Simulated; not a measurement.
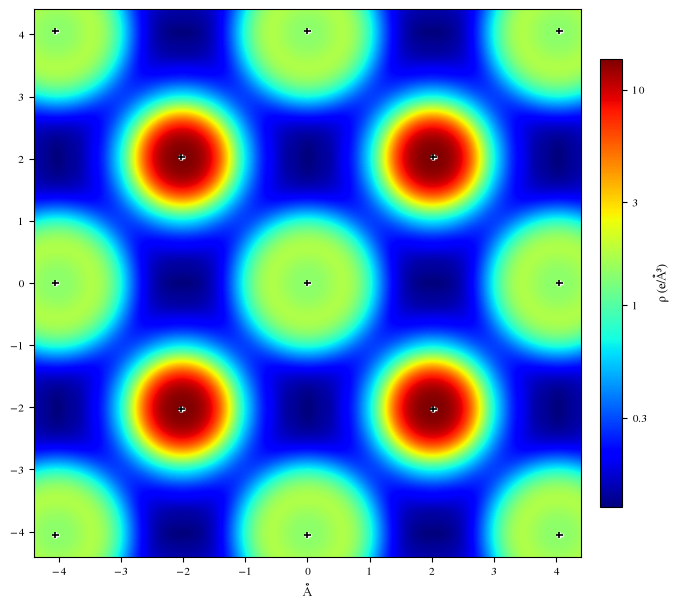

The valence pseudo-density on a plane through atoms (crosses mark nuclei in the plane).

Computed with DFT PBE, scalar-relativistic, plane waves, PAW.

Candidates:
A. LaPd$_{3}$, a = 4.05 Å, b = 4.05 Å, c = 4.05 Å, α = 90.00°, β = 90.00°, γ = 90.00°. Space group Pm-3m; changed on purpose from its base cell (volume × 0.88); computed pressure about 19 GPa in this cell; computed without spin polarisation.
B. Cu$_{3}$Au, a = 3.74 Å, b = 3.74 Å, c = 3.74 Å, α = 90.00°, β = 90.00°, γ = 90.00°. Space group Pm-3m; changed on purpose from its base cell (volume × 0.97); computed pressure about 5 GPa in this cell; computed without spin polarisation.
C. LaSb, a = 6.49 Å, b = 6.49 Å, c = 6.49 Å, α = 90.00°, β = 90.00°, γ = 90.00°. Space group Fm-3m.

Which system is this?

Candidate A: LaPd$_{3}$ on the (010) plane of the conventional cell, which holds La and Pd. La–Pd (2.87 Å): the density is about 0.28 e/Å³ at the midpoint.

Run times: 3 timed runs behind this (PBE single point; inputs of 2 to 4 atoms) took 8.7 to 18 s of wall time each, on one thread (processor not recorded). Launch command: `dft run input.yaml --threads 1 --pin off --max-ram 2560MiB --backend cpu --events-out ev --progress --plain --runs-dir out`. The program was a development build.
